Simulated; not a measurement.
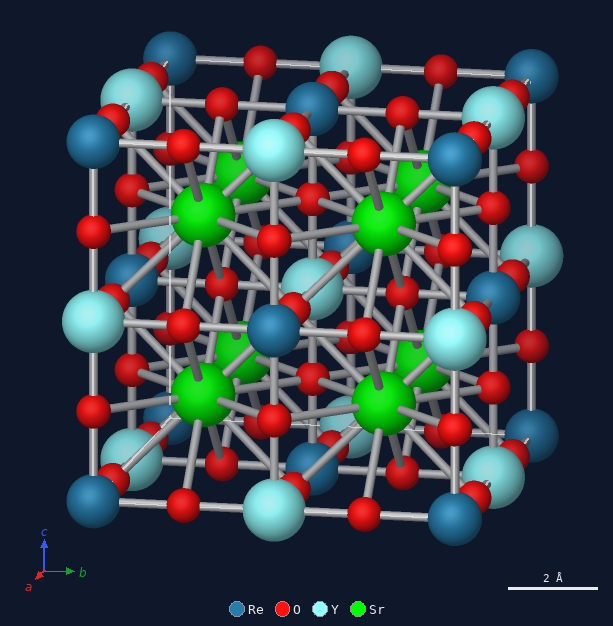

Shown here is a ball-and-stick view of the crystal, taken slightly off an axis. Lines trace the edges of the conventional unit cell.

Cell constants: a = 8.328 Å, b = 8.328 Å, c = 8.328 Å, α = 90.00°, β = 90.00°, γ = 90.00°.

Pairs joined by sticks: O–Re up to 2.62 Å, O–Sr up to 3.39 Å, O–Y up to 2.62 Å (cut-off distances).

The composition is Sr₂YReO₆.

Question: What lattice type does the structure have?

Answer: Face-centred cubic.

Question: Name the space group.

Answer: Fm-3m (No. 225), with Re on 4a, O on 24e, Y on 4b and Sr on 8c.

Question: Which known structure type is this?

Answer: Double perovskite (elpasolite, K₂NaAlF₆ type).

Question: How many neighbours does Y have, and of what kind?

Answer: Each Y has six O in an octahedral arrangement at about 2.1 Å.

Question: How many neighbours does Sr have, and of what kind?

Answer: Each Sr has twelve O in a cuboctahedral arrangement at about 2.9 Å.

Question: Does the bonding give isolated units, chains, sheets or a framework?

Answer: The bonds build a three-dimensional framework.

The model is a structure as deposited in the Crystallography Open Database, scaled to 104.9 % of the listed volume; its atoms and cell weren't optimised. The program was used for an electronic-structure calculation on it.

At this level of theory the cell isn't at rest (force components up to 4.4 eV/Å), so its distances can differ from those at equilibrium, the more so the softer the solid.

Timing: the run behind this (10 atoms in its input) needed 77 s of wall time on one thread (processor not recorded). The program was a development build.
